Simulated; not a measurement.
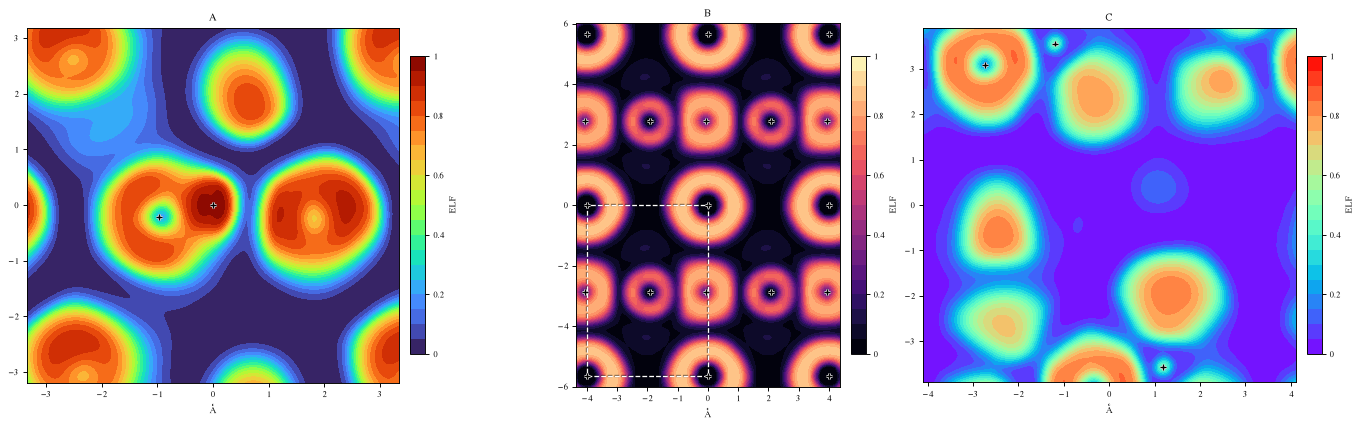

The electron localisation function of 3 systems, each on a plane through atoms (crosses mark nuclei in the plane).

Level of theory: Kohn-Sham DFT of a periodic cell, PBE, built-in PAW.

System 1: HPbNO₄, the (110) plane of the conventional cell. Space group P1; a generated structure, not necessarily the stable one.

System 2: SiO₂, the (111) plane of the conventional cell. Space group P6₄22; a structure from a database of computed crystals, not necessarily the ambient phase; computed pressure about 5 GPa in this cell.

```cif
data_structure
_symmetry_space_group_name_H-M 'P 1'
_symmetry_Int_Tables_number 1
_cell_length_a 5.0605
_cell_length_b 5.0605
_cell_length_c 5.5414
_cell_angle_alpha 90.000
_cell_angle_beta 90.000
_cell_angle_gamma 120.000
_cell_volume 122.90
loop_
_atom_site_label
_atom_site_type_symbol
_atom_site_fract_x
_atom_site_fract_y
_atom_site_fract_z
_atom_site_occupancy
Si1 Si 0.50000 0.00000 0.00000 1
Si2 Si 0.50000 0.50000 0.66667 1
Si3 Si 0.00000 0.50000 0.33333 1
O1 O 0.20861 0.79139 0.16667 1
O2 O 0.20861 0.41721 0.50000 1
O3 O 0.41721 0.20861 0.83333 1
O4 O 0.79139 0.20861 0.16667 1
O5 O 0.79139 0.58279 0.50000 1
O6 O 0.58279 0.79139 0.83333 1
```

System 3: BaTiO₃, the (011) plane of the conventional cell. Space group P1; changed on purpose from its base cell (atoms moved at random by about 0.05 A); not relaxed (largest force 0.5 eV/Å); computed pressure about 5 GPa in this cell.

```xyz
5
Lattice="2.8274 -1.6324 -2.3184 -2.8274 -1.6324 -2.3184 0.0000 3.2648 -2.3184" Properties=species:S:1:pos:R:3 pbc="T T T"
Ba   -0.0133    3.2078   -2.3498
Ti    0.0298   -0.0136   -3.6219
O     1.4171   -0.8379   -4.5526
O    -1.4111   -0.7929   -4.5092
O    -0.0089    1.6263   -4.5466
```

Question: Match each panel to its system.

Answer: Panel A is system 1, HPbNO₄: the plane holds H and O. O–H (0.99 Å): the ELF climbs to about 0.95 towards the hydrogen, as it does in any bond to H (an ordinary covalent bond to hydrogen). Panel B is system 3, BaTiO₃: the plane holds Ba, Ti and O. Ti–O (1.86 Å): the ELF peaks at about 0.80 in the valence shell of O, 0.6 Å from its nucleus, and is about 0.25 at the midpoint: no localised pair shows between them. Panel C is system 2, SiO₂: the plane holds Si and O. Si–O (1.61 Å): the ELF peaks at about 0.85 between the atoms: a shared but strongly polarised pair.

Wall time of the runs: PBE single point (2 runs, 5 to 9 atoms), 2.7 to 27 s each on 1 to 4 threads; PBE cell relaxation (7 atoms), 33 s on 8 threads. They ran on various AMD EPYC and Intel Xeon processors. Launch command of the longest: `dft run input.yaml --threads 8 --pin off --max-ram 20480MiB --backend cpu --events-out ev --progress --plain --runs-dir out`. This isn't a like-for-like benchmark. The hosts were shared, so the times are rough. The program was a development build.
